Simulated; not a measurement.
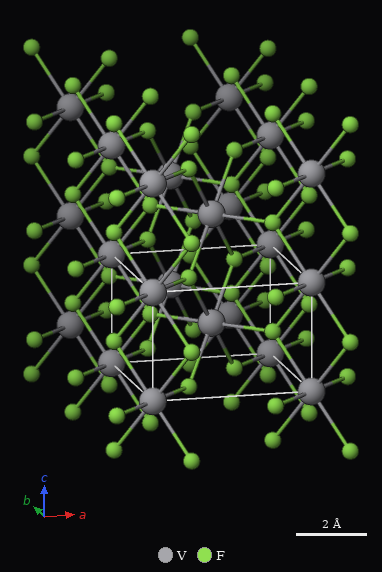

Starting structure of solid VF2 (set up in P4_2/mnm). Style: ball-and-stick. Shown: the cell of the calculation, repeated 1 × 2 × 2 with one cell outlined, slightly off an axis.

Case: volume × 0.91, shape and atoms relaxed.

All numbers below come from DFT PBE+U, scalar-relativistic, plane waves, PAW.

Input
```yaml
crystal:
  lattice:
    - [4.7265731786, 0.0, 0.0]
    - [0.0, 4.7265731786, 0.0]
    - [0.0, 0.0, 3.2321879033]
  atoms:
    - { symbol: V, position: [0.0, 0.0, 0.0], spin: 2.54 }
    - { symbol: V, position: [0.5, 0.5, 0.5], spin: 2.54 }
    - { symbol: F, position: [0.3059917199, 0.3059917199, 0.0] }
    - { symbol: F, position: [0.1940082801, 0.8059917199, 0.5] }
    - { symbol: F, position: [0.6940082801, 0.6940082801, 0.0] }
    - { symbol: F, position: [0.8059917199, 0.1940082801, 0.5] }
basis:
  ecutwfc: 420
kpoints:
  mp_grid: { grid: [6, 6, 8] }
hamiltonian:
  xc: pbe
  hubbard: { sites: [{ species: V, l: d, u_eff: 3.25 }] }
scf:
  occupations: { method: gaussian, width: 0.02 }
output:
  forces: true
  stress: true
  eigenvalues: true
  populations: true
magnetization:
  spin_polarized: true
relax:
  adjacent_minimum: "off"
  f_tol: 0.01
  max_steps: 30
  cell: { stress_tol: 0.1, fix: [volume] }
```

Command:
```bash
dft run input.yaml --threads 1 --pin off --max-ram 2560MiB --backend cpu --events-out ev --progress --plain --runs-dir out
```

**Predict the outcome.**

After 2 accepted moves (3 points after the start) the energy has fallen by 0.2 meV per atom. Largest force component: 0.022 eV/Å at the start, 0.0021 eV/Å at the end. Pressure: 10.47 GPa at the start and 10.33 GPa at the end. At 1 point the geometry stayed and the basis and grid were re-selected for the new cell (energy shift of less than 0.05 meV per atom at most each time). No atom moves by more than 0.005 Å relative to the cell. The drawn cell changes at constant volume: a = b 4.727 → 4.715 Å (−0.2 %), c 3.232 → 3.248 Å (+0.5 %). The space group stays P4_2/mnm (No. 136). The run may lie on a higher electronic state than the lowest, so the end point isn't shown to be the ground-state structure. Cost: 80 s on 1 thread of Arm Neoverse V2 (shared host), peak memory 0.6 GiB.

History of the run:

```csv
step,"E − E(0), meV/atom","largest force component, eV/Å","pressure, GPa",note
0,0.00,0.0217,10.47,
1,-0.13,0.0153,10.40,
2,-0.17,0.0021,10.33,
3,-0.18,0.0021,10.33,"same geometry, new basis"
```
